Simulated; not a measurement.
Input structure:

```
Ti
1.0
     3.28200    0.00000    0.00000
     0.00000    4.64145    0.00000
     0.00000    0.00000    8.98290
Ti
8
Direct
  0.00000 0.75000 0.38752
  0.50000 0.75000 0.61248
  0.00000 0.75000 0.87083
  0.50000 0.75000 0.12917
  0.50000 0.25000 0.38752
  0.00000 0.25000 0.61248
  0.50000 0.25000 0.87083
  0.00000 0.25000 0.12917
```

Summarise the structure in words.

Answer. The element is titanium. The symmetry is that of Cmme (No. 67), on a base-centred orthorhombic lattice. The cell holds eight atoms. Neighbours within bonding distance: Ti 8. Some metal-metal contacts may not be counted.

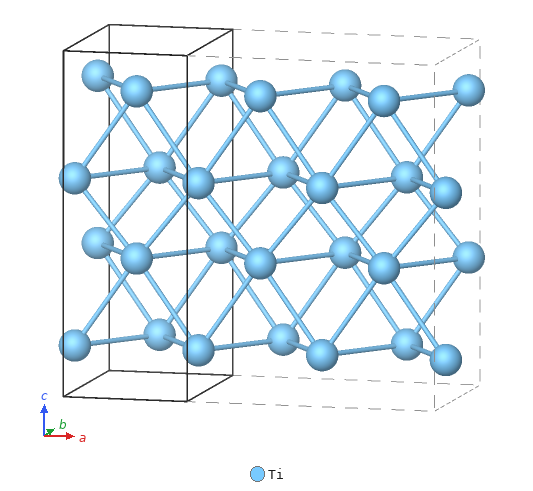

A ball-and-stick rendering, viewed slightly off an axis. The drawing covers 3×1×1 cells, and the solid lines enclose one conventional unit cell.

Its origin is a measured structure from the Crystallography Open Database. The crystal was then opened or pressed together across a cut. An electronic-structure calculation with the program was run on it.

At this level of theory the run's own cell isn't at rest (forces up to 0.7 eV/Å), so its distances can differ from those at equilibrium, the more so the softer the solid.

Timing: the PBEsol single point behind this (4 atoms in its input) took 11 s of wall time on 2 threads of Arm Neoverse V1, with a peak memory of 0.6 GiB. The command was `dft run input.yaml --threads 2 --pin off --max-ram 5120MiB --backend cpu --events-out ev --progress --plain --runs-dir out`. The host was shared with other jobs. The program was a development build.
